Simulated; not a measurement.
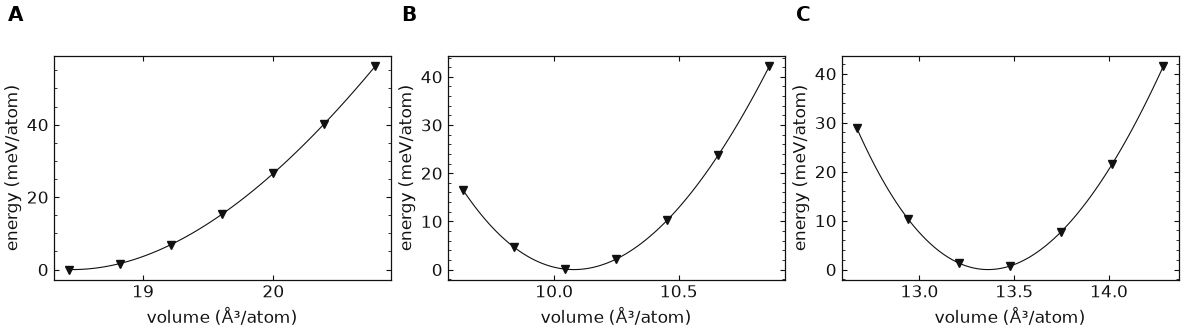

Each panel shows the energy against volume for one of these solids: Ge, Cmmm (No. 65); Si₂W, I4/mmm (No. 139); ZrB₂, P6/mmm (No. 191).

How it was computed, with an electronic-structure code: all-electron LAPW DFT, no spin polarisation; energies at scaled volumes of the given cell, shape and fractions fixed, counted from the fit's minimum, third-order Birch-Murnaghan fit. Level: PBEsol.

### Match the panels to the solids.

A is Ge (energy from 0.01 meV/atom to 56.19 meV/atom, V0 18.46 Å³/atom, B0 76.7 GPa); B is ZrB₂ (energy from 0.09 meV/atom to 42.24 meV/atom, V0 10.08 Å³/atom, B0 250 GPa); C is Si₂W (energy from 0.73 meV/atom to 41.58 meV/atom, V0 13.36 Å³/atom, B0 234 GPa).

For Ge, limits of the calculation: the fit and the printed pressures may not fully agree, or the minimum may lie near the end of the range; the atomic fractions, and in a volume scan the shape, are frozen while scaling, which makes layered, chain and framework solids too stiff.

For Si₂W, limits of the calculation: the atomic fractions, and in a volume scan the shape, are frozen while scaling, which makes layered, chain and framework solids too stiff.

For ZrB₂, limits of the calculation: the atomic fractions, and in a volume scan the shape, are frozen while scaling, which makes layered, chain and framework solids too stiff.

Time and hardware: 3 timed runs behind this (PBEsol equation of state) needed 35 s to 3.8 min of wall time each, on 1 to 2 threads of various AMD EPYC and Arm Neoverse processors. The hosts were shared, so the times are rough. The program was a development build.
